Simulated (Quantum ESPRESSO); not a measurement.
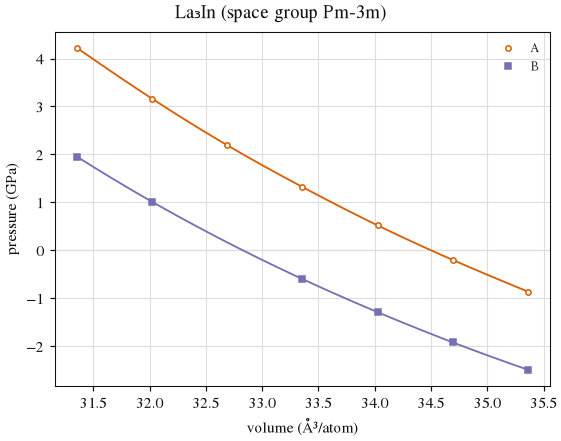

The figure shows the pressure against volume, with one curve for each functional, for La₃In (space group Pm-3m). The labels are replaced by letters. In alphabetical order the cases are: PBE; PW86PBE.

Method: plane-wave DFT, no spin polarisation; energies at scaled volumes of the given cell, shape and fractions fixed, counted from the fit's minimum, third-order Birch-Murnaghan fit (Quantum ESPRESSO 7.5). All runs: no spin polarisation.

```json
{"setting": "k mesh", "value": "5×5×5"}
{"setting": "occupations", "value": "Fermi–Dirac"}
{"setting": "smearing width", "value": "0.05 eV"}
{"setting": "density cutoff", "value": "5987 eV"}
```

**Which letter stands for which functional?**

A: PW86PBE; B: PBE.

Limits of the calculation: potentials made for another functional (PW86PBE).

Run times: 15 timed runs behind this (inputs of 4 atoms) took 1.9 to 19 min of wall time each (median 2.9 min), on one thread of Intel Xeon Platinum 8581C (Emerald Rapids). The hosts were shared with other jobs.
